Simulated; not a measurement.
## Geometry relaxation, with input and output: Ta (part 2 of 2)

Continued. System: Ta (slab, 6 atoms in the cell). Method: DFT PBEsol, scalar-relativistic, plane waves, PAW, no spin polarisation; cutoff 420 eV, 10×7×1 k-mesh, Gaussian smearing of 0.1 eV. The structure derives from an entry of the Crystallography Open Database. The input holds or restrains some coordinates. It belongs to a series of runs on one base structure; here: clean slab, lower half held.

Geometry of the input (Å; fractional positions):
```
2.9526  0.0000  0.0000
0.0000  4.1756  0.0000
0.0000  0.0000  24.3815
Ta 0.5000  0.5000  0.3486
Ta 0.0000  0.0000  0.4092
Ta 0.5000  0.5000  0.4697
Ta 0.0000  0.0000  0.5303
Ta 0.5000  0.5000  0.5908
Ta 0.0000  0.0000  0.6514
```

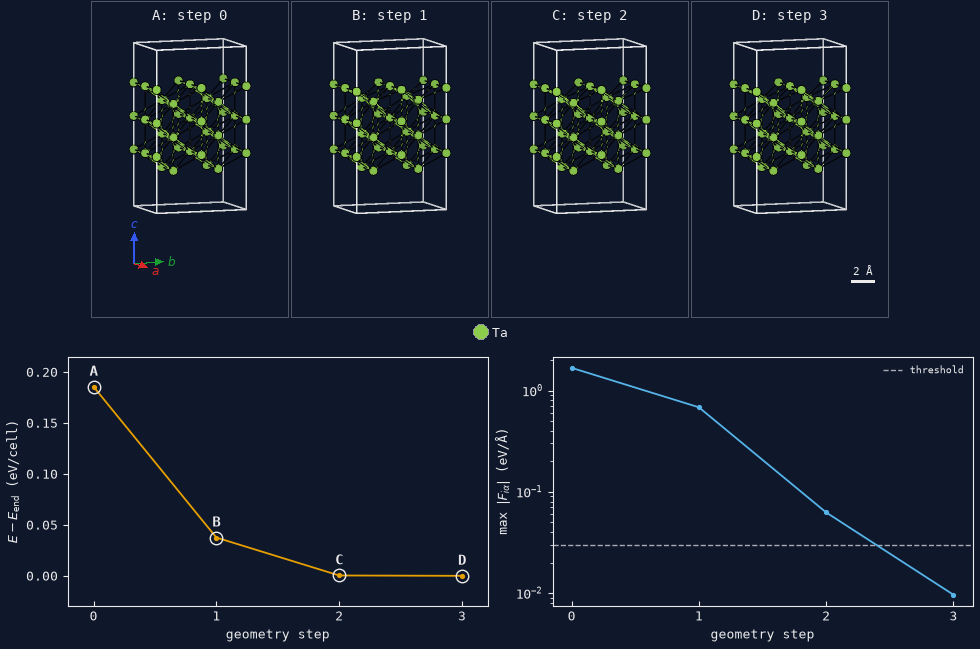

*Frames of the restrained relaxation (ball-and-stick view of the 2 × 2 repeat of the cell, with the vacuum cut short, seen slightly off an axis) above the curves, on which the letters mark them (the first geometry is step 0 here and step 1 in the log).*

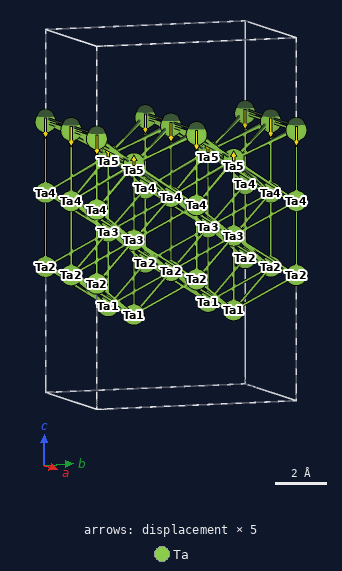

*Start (faint) and end (solid) with the displacements as yellow arrows, magnified 5 times (ball-and-stick view of the 2 × 2 repeat of the cell, with the vacuum cut short, seen slightly off an axis).*

The atom that moves furthest is Ta6 (0.17 Å). The cell stays as it was. Among the contacts that change: Ta4–Ta6 2.953 → 2.801 Å, Ta5–Ta6 2.953 → 2.833 Å, Ta3–Ta5 2.953 → 3.042 Å, Ta4–Ta5 2.953 → 3.006 Å. Over 3 geometry steps the energy falls by 0.186 eV per cell of the calculation. The largest force component left free by the constraints goes from 1.7 to 0.0096 eV/Å. (Atoms are counted from 1 in the order of the input.)

```
SCF converged after 5 iterations
Free energy (F): -58833.105696 eV
Harris-Foulkes:  -58833.105696 eV  (|F-HF|=2.26e-8)
Internal energy: -58833.058873 eV  (E = F + TS)
E sigma→0 (E₀):  -58833.082284 eV
Entropy (-TS):   -0.046823 eV (-7.804 meV/atom)
Fermi energy:    4.391120 eV
Dipole field:    D = -0.002701 V/Å  (p = -0.004486 e·Å, saw-weighted, corrected)
Work function:   Φ+ = 3.9358 eV   Φ− = 3.8700 eV
Levels:          The Fermi level and band energies are counted from a zero that moves with the ramp; work functions are not
--- Per-component energies (eV) ---
  E_band       = -1761.816512
  E_kinetic    = 2184.334634
  E_local      = -78048.578663  (includes V_loc(G=0)·N_el)
  E_nonlocal   = 103.998434
  E_hartree    = 37949.180644
  E_xc         = -1293.936972
  E_vxc        = -1212.405692  (∫ρ·V_xc dr)
  E_paw        = -49633.137735  (= ΣΔE_a)
  E_vpaw       = -687.562515  (= ΣTr[D̂ρ^β])
  E_aug_tail   = 0.000897  (compensation charges beyond the density's cutoff)
  E_efield     = 0.000006  (sawtooth field / dipole correction)
  E_vefield    = -0.003279  (∫n·V_field dr)
  E_ewald      = 29903.798003
  E_core_change = 1.281879  (= ΣΔE_core)
  E_smearing   = -0.046823  (= −TS)
  E_closure    = 0.000000  (closes the sum)
  Σ components = -58833.105696   (vs F -58833.105696, Δ=0.00e0)
--- Forces (eV/Å), atoms counted from 1 ---
  atom   1  Ta     0.00000000     0.00000000     1.43669203
  atom   2  Ta     0.00000000     0.00000000    -1.65249257
  atom   3  Ta     0.00000000     0.00000000     0.20121364
  atom   4  Ta     0.00000000     0.00000000    -0.00463367
  atom   5  Ta     0.00000000     0.00000000     0.00961301
  atom   6  Ta     0.00000000     0.00000000     0.00959376
  max |Σ_I F_I| component: 1.38e-5 eV/Å
--- Band table (eV; the first three rows and the last of 24) ---
  k-point 0: bands = ["-63.5560", "-63.3039", "-63.1294", "-63.0490", "-63.0131", "-62.9682", "-30.2145", "-30.2046", "-30.1651", "-30.0690", "-29.8685", "-29.7817", "-29.6706", "-29.5876", "-29.5792", "-29.5556", "-29.5497", "-29.3993", "-29.2842", "-29.2517", "-29.2222", "-29.1538", "-29.1345", "-29.0886", "-3.3374", "-1.9607", "-0.1680", "0.2019", "1.0233", "1.2699", "1.4541", "2.2747", "2.7577", "3.2258", "3.5771", "4.0763", "4.1218", "4.3621", "4.5012", "4.5953", "4.9267", "5.2774", "5.3168", "5.5145", "5.6443", "6.2266", "6.5280"]
  k-point 1: bands = ["-63.5555", "-63.3016", "-63.1275", "-63.0475", "-63.0148", "-62.9726", "-30.2548", "-30.2141", "-30.1434", "-30.0460", "-29.9473", "-29.7160", "-29.6648", "-29.6601", "-29.5505", "-29.5406", "-29.4503", "-29.3890", "-29.3318", "-29.2537", "-29.1892", "-29.1680", "-29.1662", "-29.1062", "-3.0737", "-1.7725", "-0.1698", "0.2871", "1.0088", "1.1413", "1.3982", "2.3038", "2.8966", "3.2943", "3.6231", "3.9327", "4.3271", "4.3668", "4.6629", "4.9806", "5.0108", "5.1700", "5.2657", "5.3225", "5.5735", "5.7991", "6.3136"]
  k-point 2: bands = ["-63.5544", "-63.2963", "-63.1230", "-63.0434", "-63.0183", "-62.9841", "-30.2996", "-30.2566", "-30.1304", "-30.0015", "-29.9895", "-29.7827", "-29.6518", "-29.6083", "-29.5020", "-29.4606", "-29.4028", "-29.3591", "-29.3566", "-29.2581", "-29.2257", "-29.1985", "-29.1813", "-29.1532", "-2.3271", "-1.2567", "-0.1712", "0.3485", "0.6303", "0.8140", "1.7397", "2.5710", "3.1632", "3.3852", "3.5515", "3.8263", "4.4099", "4.5822", "4.8721", "4.9051", "5.0783", "5.2343", "5.3208", "5.3907", "5.4728", "5.6753", "5.9685"]
  k-point 23: bands = ["-63.5204", "-63.2574", "-63.0850", "-63.0042", "-62.9835", "-62.9657", "-30.3165", "-30.2784", "-30.2073", "-30.2000", "-30.1193", "-30.0381", "-29.9705", "-29.9505", "-29.7394", "-29.6426", "-29.5826", "-29.5375", "-29.4272", "-29.3938", "-29.3570", "-29.3098", "-29.2834", "-29.2750", "0.1820", "0.2250", "1.3091", "1.4087", "1.7180", "1.8367", "2.5798", "2.7112", "2.7973", "2.9882", "3.6210", "3.7910", "3.9816", "4.2645", "4.4151", "4.5108", "4.7221", "4.9978", "5.9586", "5.9961", "6.0398", "6.0524", "6.5488"]
--- Relaxed structure (4 steps of the walk, 4 accepted, 0 SCFs on fresh bases) ---
  F+E_penalty+E_count = -58833.10569550 eV   max|allowed force component| = 9.613e-3 eV/Å
  atoms:
    - { symbol: Ta, position: [0.5, 0.5, 0.3486253991] }
    - { symbol: Ta, position: [0.0, 0.0, 0.4091752394] }
    - { symbol: Ta, position: [0.5, 0.5, 0.46972507979999994] }
    - { symbol: Ta, position: [0.0, 0.0, 0.5296352605072934] }
    - { symbol: Ta, position: [0.5, 0.5, 0.5944748499922369] }
    - { symbol: Ta, position: [0.0, 0.0, 0.6445199601578971] }
```

Trajectory as extended XYZ (Å, eV, eV/Å), 4 frames, from step=1 to step=4:
```
6
Lattice="2.9526 0.0000 0.0000 0.0000 4.1756 0.0000 0.0000 0.0000 24.3815" Properties=species:S:1:pos:R:3:forces:R:3 step=1 energy=-58832.92013
Ta    1.4763    2.0878    8.5000    0.0000   0.0000   1.3908
Ta    0.0000    0.0000    9.9763    0.0000   0.0000  -1.6741
Ta    1.4763    2.0878   11.4526    0.0000   0.0000  -0.1354
Ta    0.0000    0.0000   12.9289    0.0000   0.0000   0.1354
Ta    1.4763    2.0878   14.4052    0.0000   0.0000   1.6742
Ta    0.0000    0.0000   15.8815    0.0000   0.0000  -1.3908
6
Lattice="2.9526 0.0000 0.0000 0.0000 4.1756 0.0000 0.0000 0.0000 24.3815" Properties=species:S:1:pos:R:3:forces:R:3 step=2 energy=-58833.06814
Ta    1.4763    2.0878    8.5000    0.0000   0.0000   1.4129
Ta    0.0000    0.0000    9.9763    0.0000   0.0000  -1.5319
Ta    1.4763    2.0878   11.4526    0.0000   0.0000   0.5307
Ta    0.0000    0.0000   12.9464    0.0000   0.0000  -0.1040
Ta    1.4763    2.0878   14.6001    0.0000   0.0000  -0.6824
Ta    0.0000    0.0000   15.7252    0.0000   0.0000   0.3719
6
Lattice="2.9526 0.0000 0.0000 0.0000 4.1756 0.0000 0.0000 0.0000 24.3815" Properties=species:S:1:pos:R:3:forces:R:3 step=3 energy=-58833.10535
Ta    1.4763    2.0878    8.5000    0.0000   0.0000   1.4385
Ta    0.0000    0.0000    9.9763    0.0000   0.0000  -1.6532
Ta    1.4763    2.0878   11.4526    0.0000   0.0000   0.2206
Ta    0.0000    0.0000   12.9118    0.0000   0.0000   0.0050
Ta    1.4763    2.0878   14.4994    0.0000   0.0000  -0.0625
Ta    0.0000    0.0000   15.7079    0.0000   0.0000   0.0509
6
Lattice="2.9526 0.0000 0.0000 0.0000 4.1756 0.0000 0.0000 0.0000 24.3815" Properties=species:S:1:pos:R:3:forces:R:3 step=4 energy=-58833.10570
Ta    1.4763    2.0878    8.5000    0.0000   0.0000   1.4367
Ta    0.0000    0.0000    9.9763    0.0000   0.0000  -1.6525
Ta    1.4763    2.0878   11.4526    0.0000   0.0000   0.2012
Ta    0.0000    0.0000   12.9133    0.0000   0.0000  -0.0046
Ta    1.4763    2.0878   14.4942    0.0000   0.0000   0.0096
Ta    0.0000    0.0000   15.7143    0.0000   0.0000   0.0096
```

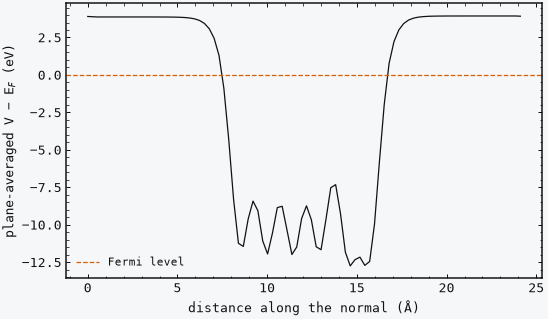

*Plane average of the electrostatic potential energy of an electron across the cell, from the Fermi level.*

The vacuum level lies 3.94 eV above the Fermi level on the upper side and 3.87 eV on the lower.

Results in brief:

- outcome: converged under the restraints of the input
- electrons treated: 78
- free energy: −58833.1057 eV
- work function, top face: 3.94 eV
- work function, bottom face: 3.87 eV
- Fermi energy: 4.391 eV
- gap on the k-point mesh: none (metallic)
- final volume: 300.59 Å³
- work function (upper face): 3.94 eV
- largest force (length of the vector) at the end, held atoms and coordinates included: 1.652 eV/Å
- wall time: 27 s (CPU time 53 s)
- peak memory: 0.66 GiB

Spin–orbit coupling is left out, which matters for Ta.
